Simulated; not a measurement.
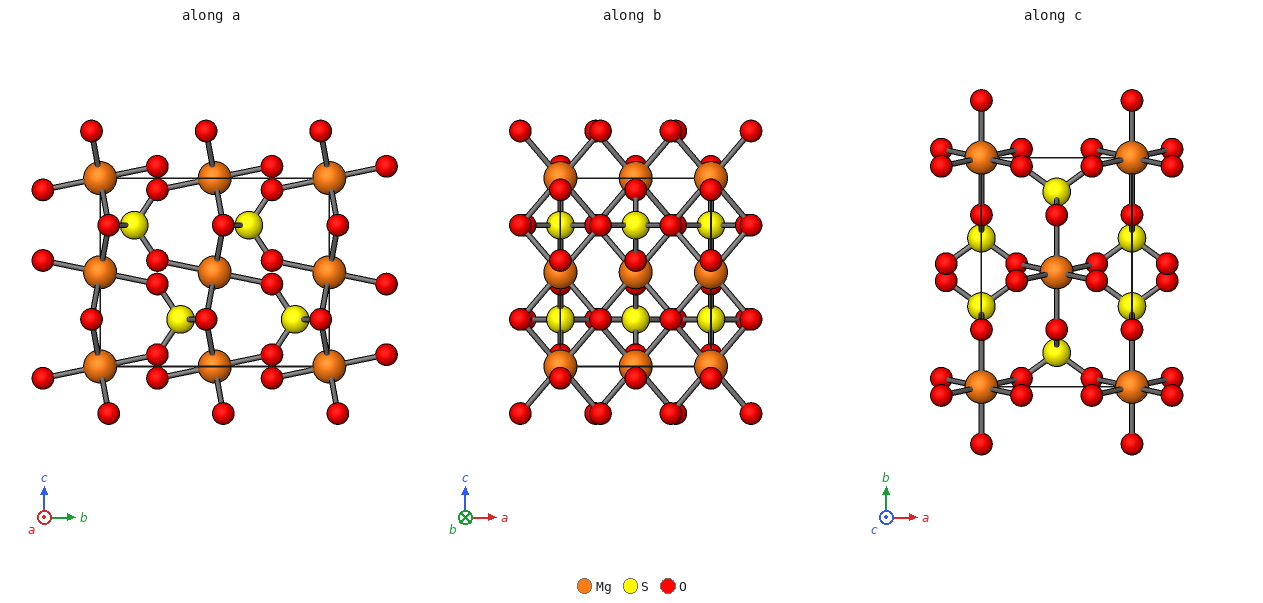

The structure above is drawn in ball-and-stick style and viewed along the a axis, along the b axis and along the c axis. The conventional unit cell is outlined; an atom on or near a face, edge or corner is repeated at each equivalent position. Some atoms of the next cells are drawn as well.

Cell constants: a = 5.19 Å, b = 7.91 Å, c = 6.50 Å, α = 90.00°, β = 90.00°, γ = 90.00°.

Bonds shown: Mg–O up to 2.63 Å, O–S up to 1.98 Å (cut-off distances).

The composition is MgSO₄.

> What are the crystal system and the lattice centring?

Base-centred orthorhombic.

> What are the neighbours of S?

Four O in a tetrahedral arrangement at about 1.5 Å.

> How is Mg coordinated?

Each Mg has six O in a distorted octahedral arrangement at about 2.0 to 2.2 Å.

> What extended units do the bonds make?

The bonds build a three-dimensional framework.

About the cell: it is a measured structure from the Crystallography Open Database, scaled to 101.5 % of the listed volume, and it is unrelaxed. It was the input of a calculation with the program.

At this level of theory the cell isn't at rest (stretched, at -4 GPa), so its distances can differ from those at equilibrium, the more so the softer the solid.

Timing: the run behind this (12 atoms in its input) took 3.1 min on one thread (processor not recorded). The program was a development build.
